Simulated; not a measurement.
## Energy of Al₂O₃ along a strain of the cell

System: Al₂O₃ (P-6m2, 5 atoms in the cell).
Method: DFT r2SCAN, scalar-relativistic, plane waves, PAW, no spin polarisation.

The 5 runs differ only in the geometry, by a strain of the cell at fixed fractional positions. Against run 3, the strain is εzz = η. The structure derives from a Materials Project entry.

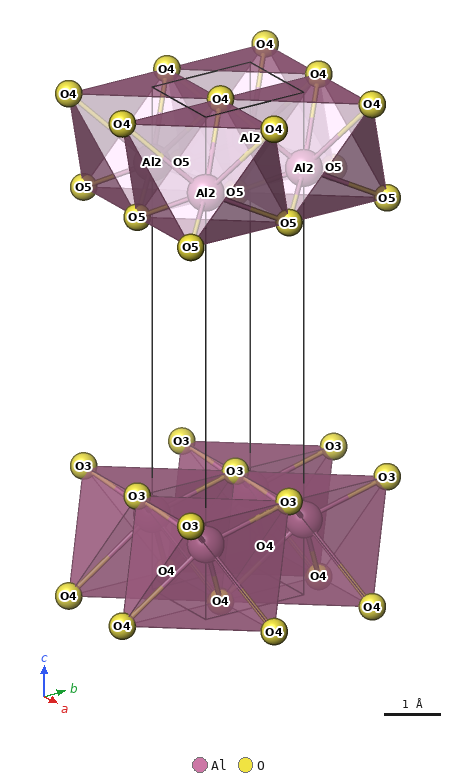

Figure 1. The structure of run 3 (polyhedral view of the cell of the calculation, seen slightly off an axis; polyhedra are completed across the faces of the cell; atoms are numbered from 1 in the order of the input). An atom can appear more than once, as a periodic image.

### Input of run 3
```yaml
crystal:
  lattice:
    - [2.7977951999, 0.0, 0.0]
    - [-1.3988976, 2.4229617176, 0.0]
    - [0.0, 0.0, 9.33675446]
  atoms:
    - { symbol: Al, position: [0.0, 0.0, 0.14999233] }
    - { symbol: Al, position: [0.0, 0.0, 0.85000767] }
    - { symbol: O, position: [0.3333333333, 0.6666666667, 0.22231692] }
    - { symbol: O, position: [0.6666666667, 0.3333333333, 0.0] }
    - { symbol: O, position: [0.3333333333, 0.6666666667, 0.77768308] }
basis:
  ecutwfc: 500
kpoints:
  mp_grid: { grid: [12, 12, 4] }
hamiltonian:
  xc: r2scan
scf:
  occupations: { method: gaussian, width: 0.05 }
output:
  forces: true
  stress: true
  eigenvalues: true
```

Command:
```bash
dft run input.yaml --threads 1 --pin off --max-ram 2560MiB --backend cpu --events-out ev --progress --plain --runs-dir out
```

Lattice vectors (Å) and fractional positions of run 3:
```
   2.797795    0.000000    0.000000
  -1.398898    2.422962    0.000000
   0.000000    0.000000    9.336754
Al  0.000000  0.000000  0.149992
Al  0.000000  0.000000  0.850008
O   0.333333  0.666667  0.222317
O   0.666667  0.333333  0.000000
O   0.333333  0.666667  0.777683
```

Run 2 differs from it as follows:
```diff
-    - [0.0, 0.0, 9.33675446]
+    - [0.0, 0.0, 9.1967031431]
```

### Results, with one run withheld

```tsv
run	strain parameter η (%)	free energy per atom, from the lowest run given (meV)	pressure (GPa)	gap on the mesh (eV)
1	−3.0000	7.28	10.73	6.48
2	−1.5000	?	?	?
3	0.0000	0.00	6.84	6.50
4	1.5000	3.02	5.10	6.49
5	3.0000	10.17	3.49	6.46
```

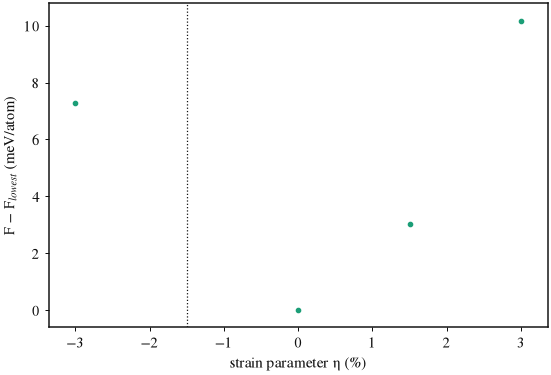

Figure 2. Free energy per atom of the runs given; the dotted line marks run 2.

Estimate the energy of run 2 from the others.

A quadratic polynomial in the coordinate, fitted to the 4 runs given, misses them by at most 0.07 meV per atom. With x = η − 0.3750, it reads F = 0.36913 + 1.2109 x + 0.96475 x² (meV per atom). At run 2 it gives 1.49 meV per atom, and the run itself gives 1.34. The fit has its minimum at η = −0.2526 %. The gap on the mesh lies between 6.46 eV (run 5) and 6.50 eV (run 3); run 2 has 6.49 eV. These are gaps of this functional on this mesh, which can miss the band edges; they aren't the measured gap.

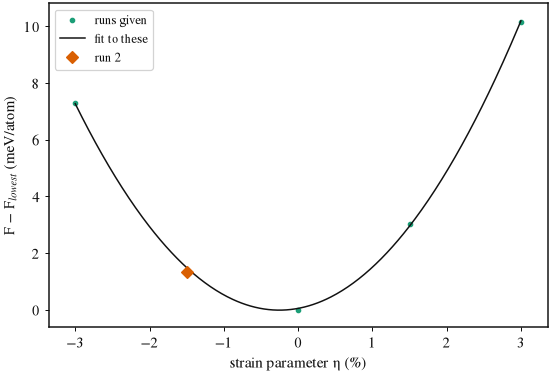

Figure 3. The fit and the withheld run.

### Output, shortened to warnings, some set-up lines, iterations and results (run 2)
```
Basis set: ecut = 500 eV, 1569 PW (Γ), exchange–correlation on 96×96×288 points (64 copies of the dense FFT grid, shifted against one another)
Symmetry: 12 space group operations
k-points: 57 of 576 (time reversal used)
Initial density: superposition of atomic densities (neutral atoms: chi_scale 0, normalization atom), corrected by the library's trained network
[...]
SCF iter   1: F=—  HF=-2793.692389 eV  |F-HF|=—  |Δ(HF+E_count)|=         —  Δρ=7.25e-3  dr2=4.86e-2  dr2_τ=3.58e-1  ethr=1.77e-3  ⟨swp⟩=8.2  Hψ=6987  notcnv=0
SCF iter   2: F=—  HF=-2793.941862 eV  |F-HF|=—  |Δ(HF+E_count)|=   2.49e-1  Δρ=5.36e-3  dr2=9.69e-3  dr2_τ=1.40e-3  ethr=2.02e-4  ⟨swp⟩=3.2  Hψ=2561  notcnv=0  defer=57
SCF iter   3: F=—  HF=-2793.942638 eV  |F-HF|=—  |Δ(HF+E_count)|=   7.76e-4  Δρ=2.68e-3  dr2=2.63e-3  dr2_τ=3.99e-4  ethr=4.04e-5  ⟨swp⟩=3.8  Hψ=2328  notcnv=0
SCF iter   4: F=—  HF=-2793.943120 eV  |F-HF|=—  |Δ(HF+E_count)|=   4.82e-4  Δρ=7.42e-4  dr2=2.53e-4  dr2_τ=5.51e-5  ethr=1.09e-5  ⟨swp⟩=3.2  Hψ=1960  notcnv=0
SCF iter   5: F=—  HF=-2793.943128 eV  |F-HF|=—  |Δ(HF+E_count)|=   7.75e-6  Δρ=1.41e-4  dr2=4.48e-6  dr2_τ=6.40e-7  ethr=1.06e-6  ⟨swp⟩=2.7  Hψ=1765  notcnv=0
SCF iter   6: F=—  HF=-2793.943134 eV  |F-HF|=—  |Δ(HF+E_count)|=   6.25e-6  Δρ=4.97e-5  dr2=1.38e-6  dr2_τ=9.33e-8  ethr=1.87e-8  ⟨swp⟩=2.8  Hψ=1933  notcnv=0
SCF iter   7: F=—  HF=-2793.943134 eV  |F-HF|=—  |Δ(HF+E_count)|=   2.32e-8  Δρ=1.37e-5  dr2=1.02e-7  dr2_τ=4.61e-9  ethr=5.75e-9  ⟨swp⟩=2.2  Hψ=1510  notcnv=0
SCF iter   8: F=-2793.943134 eV  HF=-2793.943134 eV  |F-HF|=8.35e-10  |Δ(HF+E_count)|=   1.57e-8  Δρ=2.49e-6  dr2=2.00e-9  dr2_τ=1.64e-10  ethr=4.17e-10  ⟨swp⟩=8.4  Hψ=4948  …
SCF 1 converged in 8 iterations: F = -2793.943134 eV  dr2 = 2.00e-9
SCF converged after 8 iterations
Free energy (F): -2793.943134 eV
Harris-Foulkes:  -2793.943134 eV  (|F-HF|=8.35e-10)
Internal energy: -2793.943134 eV  (E = F + TS)
E sigma→0 (E₀):  -2793.943134 eV
Fermi energy:    5.250390 eV
--- Per-component energies (eV) ---
  E_band       = -108.690908
  E_kinetic    = 598.045026
  E_local      = -2634.085034  (includes V_loc(G=0)·N_el)
  E_nonlocal   = 160.907635
  E_hartree    = 1126.804287
  E_xc         = -300.809163
  E_vxc        = -390.150253  (∫ρ·V_xc dr)
  E_paw        = -1429.099669  (= ΣΔE_a)
  E_vpaw       = -121.180130  (= ΣTr[D̂ρ^β])
  E_aug_tail   = 0.003180  (compensation charges beyond the density's cutoff)
  E_vtau       = 24.160920  (kinetic-family band-sum trace: ∫τ·v_τ [+ j·A + Jᵃ·Aᵃ] dr)
  E_ewald      = -315.493358
  E_core_change = -0.216039  (= ΣΔE_core)
  E_smearing   = -0.000000  (= −TS)
  E_closure    = -0.000000  (closes the sum)
  Σ components = -2793.943134   (vs F -2793.943134, Δ=0.00e0)
--- Forces (eV/Å), atoms counted from 1 ---
  atom   1  Al    -0.00000000     0.00000000    -0.43361654
  atom   2  Al    -0.00000000     0.00000000     0.43361654
  atom   3  O     -0.00000000    -0.00000000     0.58562761
  atom   4  O     -0.00000000     0.00000000     0.00000000
  atom   5  O      0.00000000    -0.00000000    -0.58562761
  max |Σ_I F_I| component: 2.41e-16 eV/Å
--- Stress (GPa, compression-positive) ---
       11.548111       0.000000       0.000000
        0.000000      11.548111       0.000000
        0.000000       0.000000       3.037351
  P = ⅓ Tr σ = 8.7112 GPa (87.112 kbar)
```

Cost: 4 timed runs behind this (r2SCAN single point; inputs of 5 atoms) needed 6.2 to 6.9 s of wall time each, on one thread of Intel Xeon 6975P-C (Granite Rapids). The hosts were shared, and the program was a development build.
